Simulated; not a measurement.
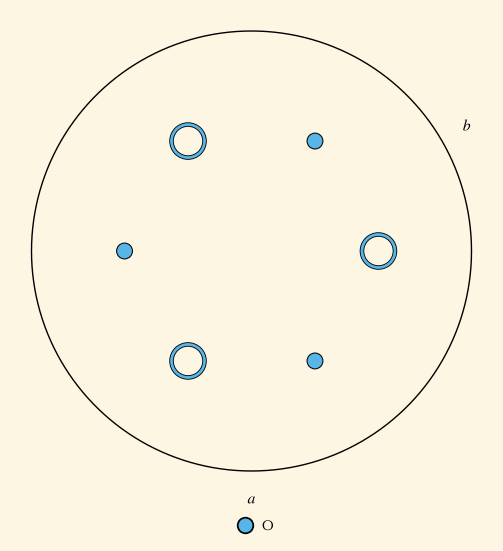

For KYO2, the input geometry of an electronic-structure calculation (not necessarily at equilibrium): directions from one yttrium atom at (2/3, 1/3, 5/6) to its bonded neighbours, in stereographic projection down c (filled: above the plane of the page or in it, open: below). The drawing is computed from the coordinates (standard cell, symmetry found to 0.002 Å).

Neighbours are counted up to 2.95 Å for O; other elements are left out.

```yaml
crystal:
  lattice:
    - [3.45650, 0.00000, 0.00000]
    - [-1.72825, 2.99341, 0.00000]
    - [0.00000, 0.00000, 18.58229]
  atoms:
    - { symbol: K, position: [0.00000, 0.00000, 0.00000] }
    - { symbol: Y, position: [0.66667, 0.33333, 0.83333] }
    - { symbol: O, position: [0.33333, 0.66667, 0.89539] }
    - { symbol: O, position: [0.00000, 0.00000, 0.77127] }
    - { symbol: K, position: [0.66667, 0.33333, 0.33333] }
    - { symbol: Y, position: [0.33333, 0.66667, 0.16667] }
    - { symbol: O, position: [0.00000, 0.00000, 0.22873] }
    - { symbol: O, position: [0.66667, 0.33333, 0.10461] }
    - { symbol: K, position: [0.33333, 0.66667, 0.66667] }
    - { symbol: Y, position: [0.00000, 0.00000, 0.50000] }
    - { symbol: O, position: [0.66667, 0.33333, 0.56206] }
    - { symbol: O, position: [0.33333, 0.66667, 0.43794] }
```

**How many neighbours are there, and at what angles?**

6: 6 O at 2.30 Å. Angles between bonds: 83° (6×), 97° (6×), 180° (3×).

**What is the site's symmetry in the crystal?**

Point group -3m (D3d), order 12: one threefold axis, three twofold axes, three mirror planes, an inversion centre. In No. 166, R-3m, hexagonal axes this is Wyckoff position 3b.

Time and hardware: the PBE single point behind this (4 atoms in its input) took 9.2 s (wall time) on one thread (processor not recorded). Command: `dft run input.yaml --threads 1 --pin off --max-ram 1228MiB --backend cpu --events-out ev --progress --plain --runs-dir out`. The program was a development build.
